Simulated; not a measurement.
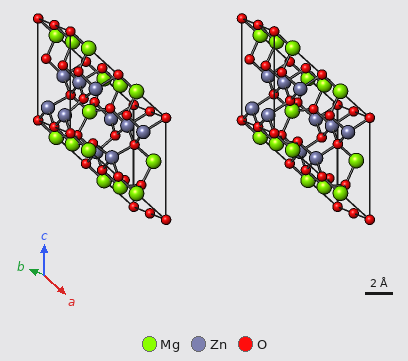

Two geometries of a defect cell of composition Mg$_{3}$Zn$_{4}$O$_{8}$ (cell charge −2), drawn at one scale. One is the start of a relaxation, the other its converged end. Style: ball-and-stick. Shown: the conventional cell (2 times the calculation's cell) (origin shifted), slightly off an axis. Lengths and directions refer to the drawn axes.

Method: DFT PBE, scalar-relativistic, plane waves, PAW. (plane-wave cutoff 420 eV; k-point mesh 4 × 4 × 4; occupations gaussian; smearing width 0.05 eV; no spin polarisation; atoms relaxed in a fixed cell; force threshold 0.02 eV/Å; at most 50 steps)

**Which of the two is the end point?**

The left one is the relaxed one. Case: Mg vacancy, atoms relaxed. The largest move is that of an O atom, 0.26 Å along −a. By element the largest moves are O 0.26 Å, Mg 0.12 Å, Zn 0.07 Å. The cell stays as it was. Near-neighbour distances that change, for instance: O–Zn 2.005 → 1.904 Å, O–Zn 2.005 → 1.930 Å, Mg–O 1.985 → 1.912 Å, O–Zn 2.007 → 2.063 Å. Bond angles that change, for instance: O–Zn–O 108.3° → 118.0°, O–Zn–O 108.3° → 100.8°, O–Zn–O 108.3° → 115.6°. Over 5 accepted moves (6 points after the start) the energy falls by 0.514 eV per cell of the calculation. The largest force component goes from 1.2 to 0.01 eV/Å. 1 step only repeated the SCF at the same geometry. Cost: 76 s on 4 threads of Arm Neoverse V2, with other jobs on the host, peak memory 0.83 GiB.

Limits of the set-up: the periodic images lie only 6.2 Å apart, so the values are limited by the cell's size; the cell is charged, on a uniform background, and energies carry no finite-size correction.
